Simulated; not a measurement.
C

```
C
1.0
     2.46658    0.00000    0.00000
    -1.23329    2.13612    0.00000
     0.00000    0.00000   28.99441
C
12
Cartesian
  1.2333 0.7120 17.3291
  1.2333 0.7120 2.8319
  1.2333 0.7120 11.6653
  1.2333 0.7120 26.1625
  0.0000 0.0000 7.2518
  0.0000 1.4241 26.1625
  0.0000 0.0000 21.7490
  1.2333 0.7120 7.2518
  0.0000 1.4241 11.6653
  0.0000 1.4241 21.7490
  0.0000 1.4241 2.8319
  0.0000 1.4241 17.3291
```

Space group P6₃/mmc; a structure from a database of computed crystals, not necessarily the ambient phase.

These are results of DFT PBE, scalar-relativistic, plane waves, PAW, not measurements.

Q: Predict the valence pseudo-density and electron localisation function between the atoms.

A: C–C (1.42 Å): the density is about 2 e/Å³ at the midpoint; the ELF peaks at about 0.95 between the atoms.

Q: Does the calculation make it a metal, or give it a gap?

A: It has no gap at the Fermi level in this calculation.

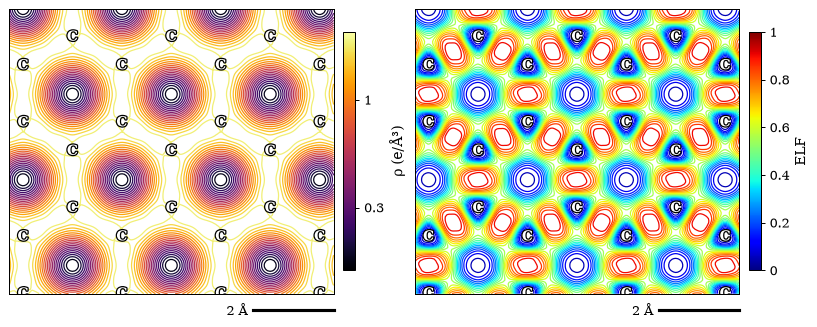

Computed valence pseudo-density and electron localisation function on the (001) plane of the conventional cell, in this order. 

Timing: a run of the PBE cell relaxation behind this (12 atoms in its input) took 8.3 min of wall time on 4 threads of Intel Xeon at 2.5 GHz (Skylake/Cascade Lake), with a peak memory of 0.7 GiB. The host was shared, and the program was a development build.
